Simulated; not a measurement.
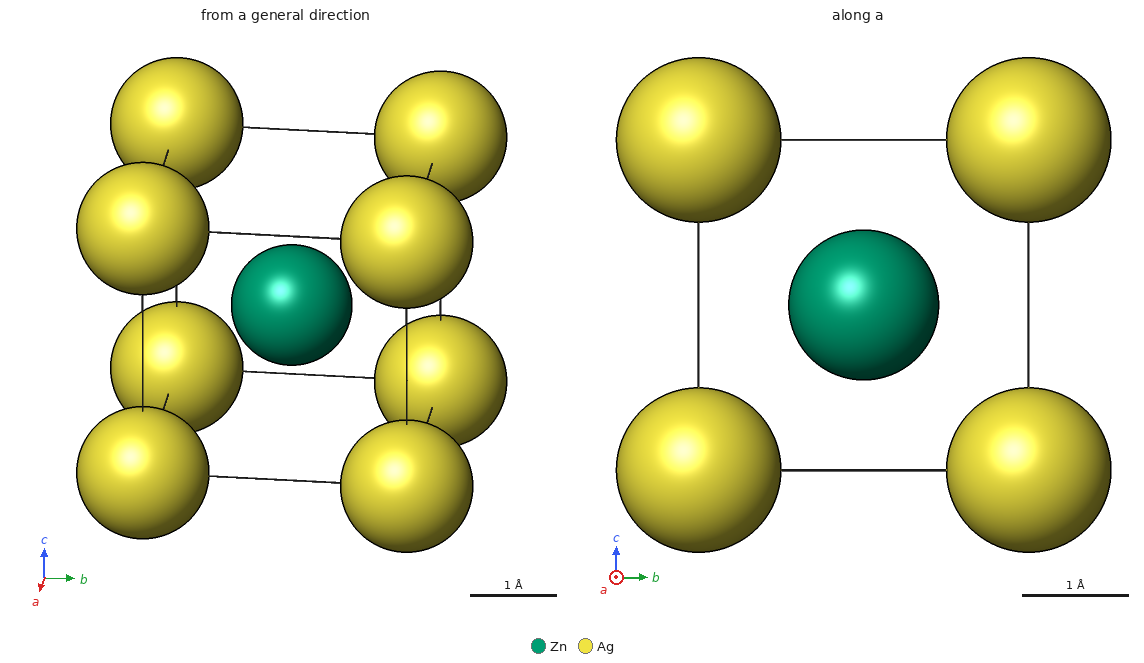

This spheres-only model is shown from a general direction and along the a axis. The conventional unit cell is drawn as a box.

Count the atoms and give the formula.

ZnAg. The cell holds 1 Zn, 1 Ag, counting shared atoms by their share.

Which of the Bravais lattices applies?

Primitive cubic.

State the space group and its number.

Pm-3m (No. 221), with Zn on 1b and Ag on 1a.

What structure family is shown?

Caesium chloride (CsCl, B2) type.

The cell started as a structure as deposited in the Crystallography Open Database. The cell was then strained or its atoms displaced on purpose. It went into a calculation with the program.

At this level of theory the cell isn't at rest (compressed, at 6 GPa), so its distances can differ from those at equilibrium, the more so the softer the solid.

Run time: the run behind this (2 atoms in its input) took 2.3 s of wall time on one thread (processor not recorded). The program was a development build.
